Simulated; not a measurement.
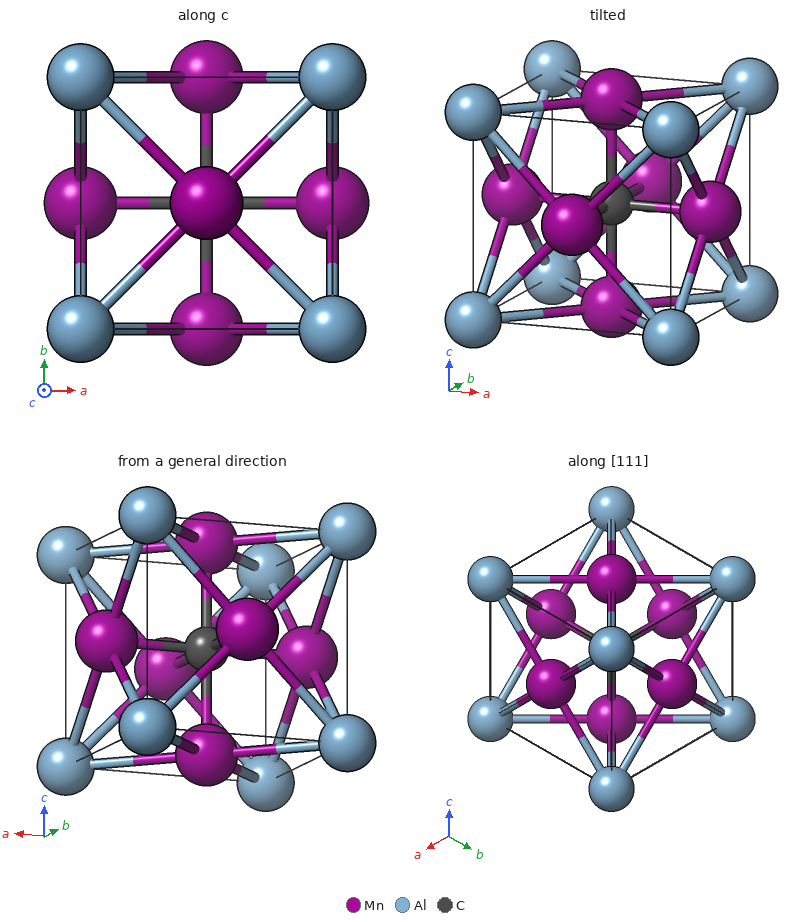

This ball-and-stick model is shown along the c axis, slightly off an axis, from a general direction and along [111]. The parallelepiped is the conventional unit cell.

Unit-cell dimensions: a = 3.961 Å, b = 3.961 Å, c = 3.961 Å, α = 90.00°, β = 90.00°, γ = 90.00°.

The bonds drawn are Al–Mn up to 3.22 Å, C–Mn up to 2.50 Å (cut-off distances).

> Which compound is drawn?

Mn$_{3}$AlC. The cell holds 3 Mn, 1 Al, 1 C, counting shared atoms by their share.

> Which of the 230 space groups is it?

Pm-3m (No. 221), with Mn on 3c, Al on 1a and C on 1b.

> Structure type?

Cubic antiperovskite.

> What is the topology of the bonding, in broad terms?

The bonds build a three-dimensional framework.

The model was built from a structure listed in the Materials Project. Earlier steps of the study may have refined or changed the cell and positions. It went into a calculation with the program.

Cost: the PBE single point behind this (5 atoms in its input) took 7.8 s of wall time on one thread (processor not recorded). Command: `dft run input.yaml --threads 1 --pin off --max-ram 1331MiB --backend cpu --events-out ev --progress --plain --runs-dir out`. The program was a development build.
